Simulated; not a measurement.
**Run report: PtSe2, single-point calculation (part 1 of 2)**

The run: single-point calculation of PtSe2 (slab, 12 atoms in the cell). Method and program: DFT PBE+D3(BJ), scalar-relativistic, plane waves, PAW, no spin polarisation.

The structure derives from an entry of the Crystallography Open Database. It belongs to a series of runs on one base structure; here: the slab at its places in the relaxed adsorbed structure. Figures and captions count atoms from 1; the log counts them from 0 in places.

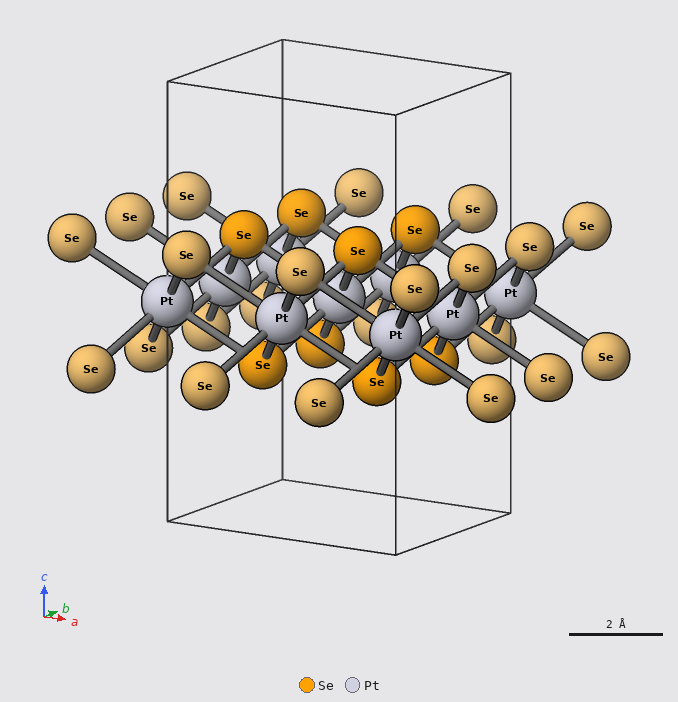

The input geometry (ball-and-stick view of the cell of the calculation, with the vacuum cut short, seen slightly off an axis; neighbours outside the cell are drawn fainter). An atom can appear more than once, as a periodic image.

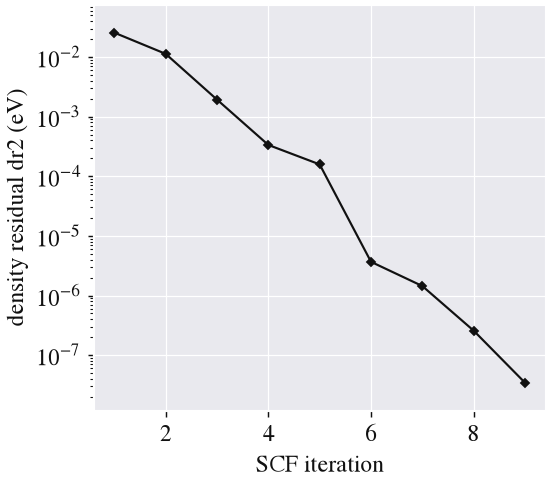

Convergence of the self-consistent field: density residual dr2 against the SCF iteration. The residual falls at every step.

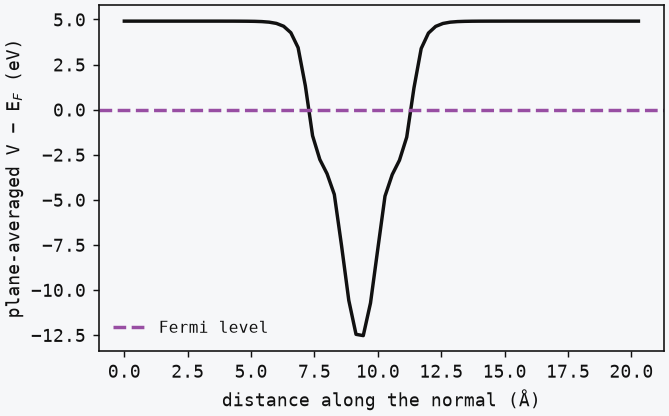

Plane average of the electrostatic potential energy of an electron across the cell, from the Fermi level. The vacuum level lies 4.91 eV above the Fermi level.

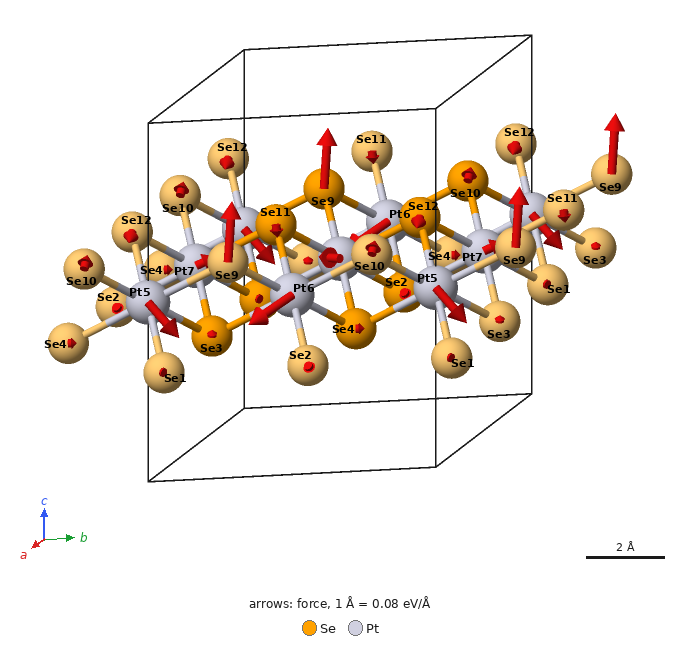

Forces on the atoms as red arrows (ball-and-stick view of the cell of the calculation, with the vacuum cut short, seen slightly off an axis; neighbours outside the cell are drawn fainter; atoms are numbered from 1 in the order of the input). The largest act on Se9 (0.13 eV/Å); Pt6 (0.12 eV/Å); Pt5 (0.10 eV/Å); Pt8 (0.07 eV/Å), among others. The geometry is not a stationary point of this energy.

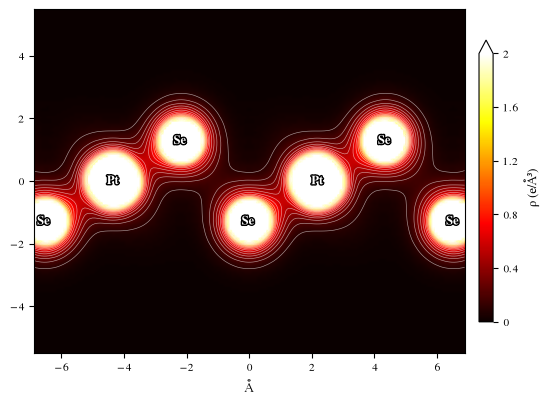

Valence electron density on the (110) plane of the calculation cell, a cut from vacuum to vacuum. Atoms in the plane: Se and Pt. Pt–Se (2.53 Å): ρ is about 0.56 e/Å³ halfway. The density dies away to nearly zero in the vacuum. In a PAW calculation such maps are meaningful between the atoms, not at the nuclei.

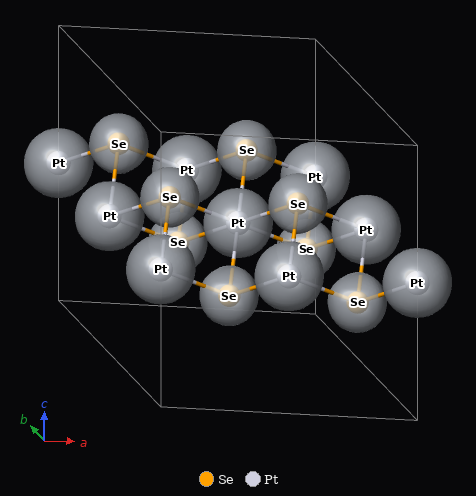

Isosurface of the valence pseudo-density at 0.8 e/Å³ (grey), seen at an oblique angle. Sticks mark near contacts. At this value the density breaks into separate islands; it holds about 75 % of the electrons treated as valence (semicore included). It is pinched off along the Pt–Se (2.52 Å) contacts. On the grid the lowest density along these lines, outside the cores, is 0.57 e/Å³ (Pt–Se, 2.52 Å).

The input and output of the run follow.

**The input**
```yaml
crystal:
  lattice:
    - [7.5434048785, 0.0, 0.0]
    - [-3.7717024393, 6.5327802559, 0.0]
    - [0.0, 0.0, 20.5608116858]
  atoms:
    - { symbol: Se, position: [0.3333333333, 0.1666666667, 0.3890896975] }
    - { symbol: Se, position: [0.3333333333, 0.6666666667, 0.3890896975] }
    - { symbol: Se, position: [0.8333333333, 0.1666666667, 0.3890896975] }
    - { symbol: Se, position: [0.8333333333, 0.6666666667, 0.3890896975] }
    - { symbol: Pt, position: [-0.0004112834, -0.0006131058, 0.4518940832] }
    - { symbol: Pt, position: [-0.0004324221, 0.5005141915, 0.4517890697] }
    - { symbol: Pt, position: [0.4999981947, -0.0002093766, 0.4516435986] }
    - { symbol: Pt, position: [0.50053961, 0.5005125844, 0.4516345951] }
    - { symbol: Se, position: [0.1671385801, 0.3335737624, 0.5136104976] }
    - { symbol: Se, position: [0.167241631, 0.8334757341, 0.5143109839] }
    - { symbol: Se, position: [0.666387354, 0.33319909, 0.5145002286] }
    - { symbol: Se, position: [0.6660217711, 0.8332198038, 0.5145077625] }
basis:
  ecutwfc: 420
kpoints:
  mp_grid: { grid: [3, 3, 1] }
hamiltonian:
  xc: pbe
  dispersion: d3bj
scf:
  occupations: { method: gaussian, width: 0.1 }
output:
  forces: true
  eigenvalues: true
  write_density: true
  volumetric_format: npy
efield:
  axis: 3
  dipole_correction: true
  ramp_width: 0.04
```

Launched with:
```bash
dft run input.yaml --threads 4 --pin off --max-ram 10240MiB --backend cpu --events-out ev --progress --plain --runs-dir out
```

**Output**
```
Engine: dft, x86_64-unknown-linux-gnu
Pseudopotentials: kind: paw
Pseudopotential: Se, paw, valence charge 16, recommended cutoff 420 eV (normal), Se.paw
Pseudopotential: Pt, paw, valence charge 18, recommended cutoff 420 eV (normal), Pt.paw
Functional definition: PBE
  parameter kappa = 0.804
  parameter beta = 0.06672455060314922
  exchange = pbe_x(kappa = kappa, mu = beta*pi^2/3)
  correlation = pbe_c(beta = beta)
Crystal: 12 atoms, lattice volume = 1013.225 Å³
Basis set: ecut = 420 eV, 19833 PW (Γ), exchange–correlation on 108×108×288 points (8 copies of the dense FFT grid, shifted against one another)
Bands: 120, of which v1, the nominal top of the filled ones, is band 100 counted from 1 (99 counted from 0)
Symmetry: 1 space group operations
Space group: P1 (ITA 1), of the structure as read, at distance tolerance 1.0e-4 Å
k-points: 5 of 9 (time reversal used)
Non-local potential: Se, projectors of the file, l = 0: 2, l = 1: 2, l = 2: 3, l = 3: 1
Non-local potential: Pt, projectors of the file, l = 0: 3, l = 1: 2, l = 2: 2, l = 3: 1
PAW form: soft (Blöchl's): semilocal exchange-correlation on the pseudo side does not see the compensation charge
PAW one-centre angular grid: Se, 590 points (default); XC on 64 Gauss nodes
PAW one-centre angular grid: Pt, 590 points (default); XC on 64 Gauss nodes
Initial density: superposition of atomic densities (neutral atoms: chi_scale 0, normalization atom), corrected by the library's trained network
Initial wavefunctions: pseudopotential atomic-orbital guess
Functional: x = pbe(κ = 0.804, μ = 0.2195149727645171), c = pbe(β = 0.06672455060314922)
SCF iter   1: F=—  HF=-93852.908538 eV  |F-HF|=—  |Δ(HF+E_count)|=         —  Δρ=1.59e-3  dr2=2.56e-2  ethr=1.77e-3  p=-0.000 e·Å  D=-3.59e-5 V/Å  ΔV_dip=0.00 eV  dr2_dipole=6.58e-7  V_vac-E_F(+/−)=4.88/4.88 eV  ⟨swp⟩=7.8  Hψ=2317  notcnv=0  defer=6
efield: sawtooth ramp at fractional position 0.9318 (placed from the atoms, in the widest stretch of the axis that holds none; the zero of the levels goes with the place), width 0.0400; the density the first Hamiltonian is built on has a dipole p = -0.000 e·Å; the dipole correction subtracts the counter field D = -3.59e-5 V/Å, which shifts the + side's vacuum level by +0.00 eV against the − side's; the planar-averaged density in the ramp window peaks in size at 4.7e-6 e/Å³
preconditioner: auto → Resta (q_TF=auto, 2.082 Å⁻¹)  ε∞=2.4  [insulator: Δε(μ)=1.656 eV  Ē_g=9.166 eV  σ=0.100 eV  W_gap=1.00  n_scr=174 (ndim 8)  ℏωp=10.9 eV  f_vac=0.715  D(μ)=0.00/eV (n_scr^D=0)  ε∞_Penn≈2.4  vacuum switching on, ρ_ref=6.1e-3 e/Å³]
SCF iter   2: F=—  HF=-93852.905223 eV  |F-HF|=—  |Δ(HF+E_count)|=   3.32e-3  Δρ=8.72e-4  dr2=1.13e-2  ethr=1.28e-5  p=-0.001 e·Å  D=-1.27e-4 V/Å  ΔV_dip=0.00 eV  dr2_dipole=1.81e-6  V_vac-E_F(+/−)=4.92/4.92 eV  ⟨swp⟩=3.0  Hψ=1191  notcnv=0  defer=11
SCF iter   3: F=—  HF=-93852.904219 eV  |F-HF|=—  |Δ(HF+E_count)|=   1.00e-3  Δρ=4.64e-4  dr2=1.93e-3  ethr=5.67e-6  p=0.000 e·Å  D=2.82e-6 V/Å  ΔV_dip=-0.00 eV  dr2_dipole=1.74e-6  V_vac-E_F(+/−)=4.90/4.90 eV  ⟨swp⟩=2.0  Hψ=717  notcnv=0  defer=11
SCF iter   4: F=—  HF=-93852.904465 eV  |F-HF|=—  |Δ(HF+E_count)|=   2.45e-4  Δρ=1.71e-4  dr2=3.35e-4  ethr=9.63e-7  p=-0.001 e·Å  D=-2.11e-4 V/Å  ΔV_dip=0.00 eV  dr2_dipole=1.40e-5  V_vac-E_F(+/−)=4.91/4.90 eV  ⟨swp⟩=2.0  Hψ=650  notcnv=0  defer=11
SCF iter   5: F=—  HF=-93852.904565 eV  |F-HF|=—  |Δ(HF+E_count)|=   1.00e-4  Δρ=6.03e-5  dr2=1.58e-4  ethr=1.67e-7  p=0.001 e·Å  D=2.03e-4 V/Å  ΔV_dip=-0.00 eV  dr2_dipole=2.99e-5  V_vac-E_F(+/−)=4.90/4.91 eV  ⟨swp⟩=2.0  Hψ=727  notcnv=0  defer=11
SCF iter   6: F=—  HF=-93852.904584 eV  |F-HF|=—  |Δ(HF+E_count)|=   1.89e-5  Δρ=1.67e-5  dr2=3.67e-6  ethr=7.90e-8  p=-0.000 e·Å  D=-2.33e-5 V/Å  ΔV_dip=0.00 eV  dr2_dipole=1.02e-7  V_vac-E_F(+/−)=4.91/4.91 eV  ⟨swp⟩=2.0  Hψ=613  notcnv=0  defer=11
SCF iter   7: F=—  HF=-93852.904565 eV  |F-HF|=—  |Δ(HF+E_count)|=   1.88e-5  Δρ=8.51e-6  dr2=1.44e-6  ethr=1.84e-9  p=-0.000 e·Å  D=-3.18e-5 V/Å  ΔV_dip=0.00 eV  dr2_dipole=1.45e-8  V_vac-E_F(+/−)=4.91/4.91 eV  ⟨swp⟩=2.0  Hψ=760  notcnv=0  defer=11
SCF iter   8: F=—  HF=-93852.904565 eV  |F-HF|=—  |Δ(HF+E_count)|=   3.75e-8  Δρ=3.96e-6  dr2=2.57e-7  ethr=7.20e-10  p=-0.000 e·Å  D=-3.69e-5 V/Å  ΔV_dip=0.00 eV  dr2_dipole=3.24e-11  V_vac-E_F(+/−)=4.91/4.91 eV  ⟨swp⟩=2.0  Hψ=719  notcnv=0  defer=11
SCF iter   9: F=-93852.904565 eV  HF=-93852.904565 eV  |F-HF|=7.00e-8  |Δ(HF+E_count)|=   1.82e-7  Δρ=1.34e-6  dr2=3.44e-8  ethr=5.00e-11  p=-0.000 e·Å  D=-3.79e-5 V/Å  ΔV_dip=0.00 eV  dr2_dipole=1.10e-11  V_vac-E_F(+/−)=4.91/4.91 eV  ⟨swp⟩=13.8  Hψ=2652  notcnv=0
SCF 1 converged in 9 iterations: F = -93852.904565 eV  dr2 = 3.44e-8
  greatest PAW one-centre occupation: 1.000 electrons in one spin orbital (limit 2), on the Pt atom at site 7 (counted from 0), in its partial waves of l = 0
SCF converged after 9 iterations
Free energy (F): -93852.904565 eV
Harris-Foulkes:  -93852.904565 eV  (|F-HF|=7.00e-8)
Internal energy: -93852.904565 eV  (E = F + TS)
E sigma→0 (E₀):  -93852.904565 eV
Fermi energy:    -0.610115 eV
Dipole field:    D = -0.000036 V/Å  (p = -0.000201 e·Å, saw-weighted, corrected)
Work function:   Φ+ = 4.9098 eV   Φ− = 4.9091 eV
Levels:          The Fermi level and band energies are counted from a zero that moves with the ramp; work functions are not
```

Cost: the PBE+D3(BJ) single point behind this (12 atoms in its input) took 21 s of wall time on 4 threads of Intel Xeon Platinum 8259CL (Skylake/Cascade Lake), with a peak memory of 2.6 GiB. The host was shared, so the time is rough. The program was a development build.
